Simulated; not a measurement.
System: AlAs, space group P6_3mc (No. 186).

The given structure:
```xyz
4
Lattice="3.7730 0.0000 0.0000 -1.8865 3.2675 0.0000 0.0000 0.0000 6.2283" Properties=species:S:1:pos:R:3 pbc="T T T"
Al    0.0000    2.1783    0.0092
Al    1.8865    1.0892    3.1233
As    0.0000    2.1783    2.3327
As    1.8865    1.0892    5.4468
```

How it was computed, with an electronic-structure code: harmonic phonon frequencies at the zone centre with atoms at rest in the given cell, without the long-range term of polar modes, the three translations left out, imaginary frequencies are negative; plane waves with PAW datasets, Γ-centred k mesh. Level: PBEsol, no spin polarisation.

wave cutoff 420 eV; k mesh 12×12×6; occupations fixed; pressure 18 GPa; phonon method linear response.

Describe the result: the zone-centre optical phonon frequencies (the three acoustic modes are left out).

No frequency is imaginary, so the structure is stable to these displacements (zone-boundary modes weren't tested here). The highest mode lies at 439.0 cm⁻¹ (without the field of polar modes). The optical modes lie at 17.7 (×2), 234.8, 427.5 (×4), 427.9, 439.0 cm⁻¹.

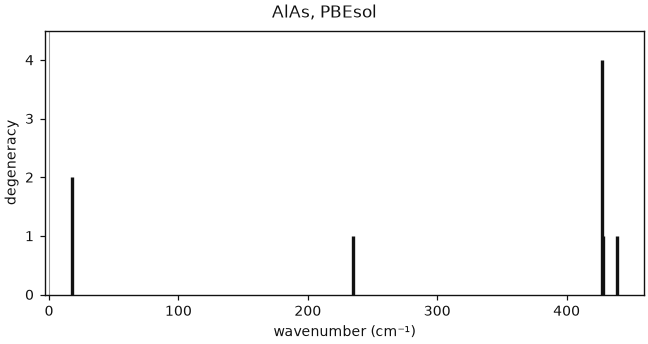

Caveats: response not fully shown to be converged on the k mesh.

Run time: the PBEsol phonon run behind this took 8.5 min on one thread of Arm Neoverse V1, with a peak memory of 1.8 GiB. The command was `dft run input.yaml --threads 1 --pin off --max-ram 3072MiB --backend cpu --events-out ev --progress --plain --runs-dir out`. The host was shared with other jobs. The program was a development build.
